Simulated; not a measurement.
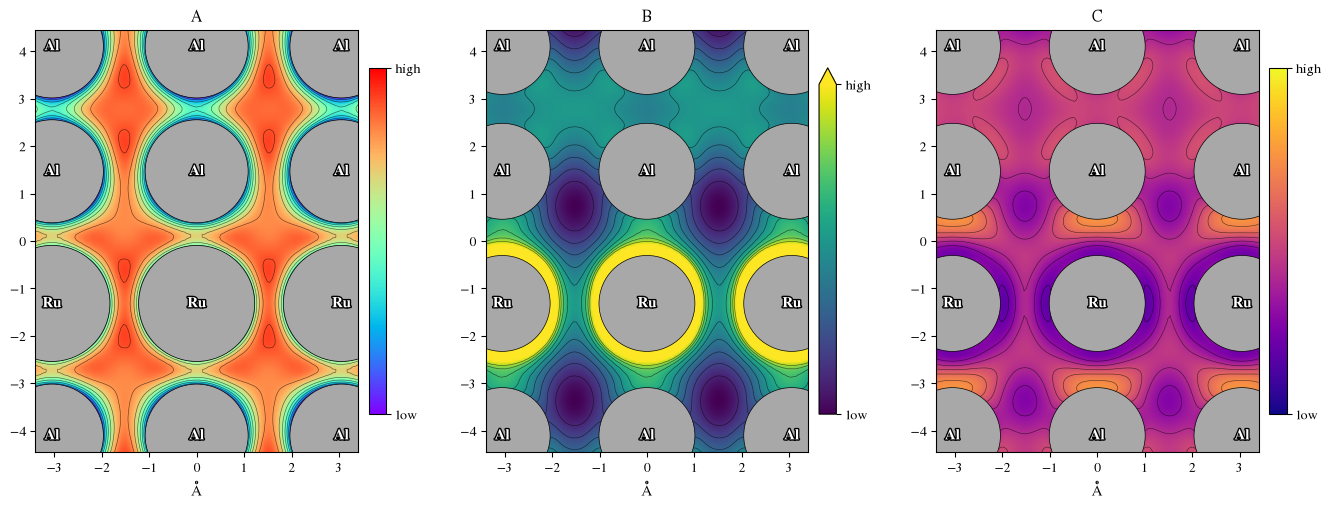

Al₂Ru: 3 fields on the (100) plane of the conventional cell, with unlabelled colour scales. Grey discs cover the atomic cores.

Space group I4/mmm; a cell that goes back to a database of computed crystals (as listed there, or changed since), not necessarily the ambient phase; computed pressure about 15 GPa in this cell; computed without spin polarisation.

All numbers below come from DFT PBEsol, scalar-relativistic, plane waves, PAW.

Question: Which field does each panel show? The fields are: electron localisation function, electrostatic potential energy of an electron and valence pseudo-density.

Answer: Panel A: electrostatic potential energy of an electron (low next to the atoms, rising into the space between them). Panel B: valence pseudo-density. Panel C: electron localisation function. From the grid: Al–Al (2.63 Å): ρ at the midpoint is about 0.26 e/Å³; the ELF is about 0.50 at the midpoint. Al–Ru (2.79 Å): the density is about 0.33 e/Å³ at the midpoint; the ELF is about 0.50 at the midpoint.

Timing: the PBEsol cell relaxation behind this (3 atoms in its input) took 2.3 min (wall time) on one thread of Intel Xeon Platinum 8259CL (Skylake/Cascade Lake), with a peak memory of 0.64 GiB. The host was shared with other jobs. The program was a development build.
